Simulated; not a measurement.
Consider TlAsPd5.

Space group P4/mmm; the calculation finds a residual pressure of about 3 GPa at this fixed cell. The cell comes from a database of computed structures, not from a measurement.

```xyz
7
Lattice="4.0396 0.0000 0.0000 0.0000 4.0396 0.0000 0.0000 0.0000 7.1055" Properties=species:S:1:pos:R:3 pbc="T T T"
Tl    2.0198    2.0198    0.0000
As    0.0000    0.0000    3.5528
Pd    0.0000    0.0000    0.0000
Pd    0.0000    2.0198    2.0802
Pd    2.0198    0.0000    2.0802
Pd    0.0000    2.0198    5.0253
Pd    2.0198    0.0000    5.0253
```

Theory: DFT PBE, scalar-relativistic, plane waves, PAW.

What will a map of ρ − Σ ρ(atoms) show?

As–Pd (2.50 Å): Δρ is +0.07 e/Å³ at the midpoint. Pd–Tl (2.86 Å): Δρ is +0.03 e/Å³ at the midpoint. Pd–Pd (2.86 Å): Δρ is +0.05 e/Å³ at the midpoint. Over the whole cell, outside the masked cores, the largest gain, 0.07 e/Å³, lies 1.2 Å from an arsenic nucleus and 1.3 Å from a palladium one, and the largest loss lies at the edge of the masked core of Pd. The rearranged charge, half the integral of |Δρ|, is about 0.32 e an atom. Bader charges: Tl +0.43, As +0.21 and Pd −0.19 to −0.11 e.

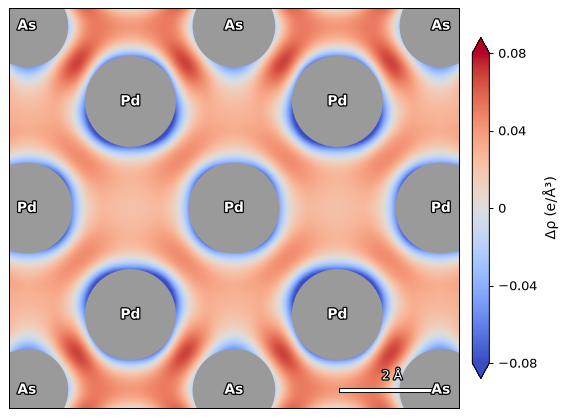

Computed deformation density: a map on the (100) plane of the conventional cell, with grey discs over the atomic cores.

Cores are masked to 0.9 Å (Tl), 0.8 Å (As) and 0.9 Å (Pd).

In a PAW calculation such maps are meaningful between the atoms, not at the nuclei.

The run behind this (7 atoms in its input) took 61 s of wall time on 2 threads of Arm Neoverse N1, with a peak memory of 0.64 GiB. Launch command: `dft run input.yaml --threads 2 --pin off --max-ram 4096MiB --backend cpu --events-out ev --progress --plain --runs-dir out`. The host was shared, so the time is rough. The program was a development build.
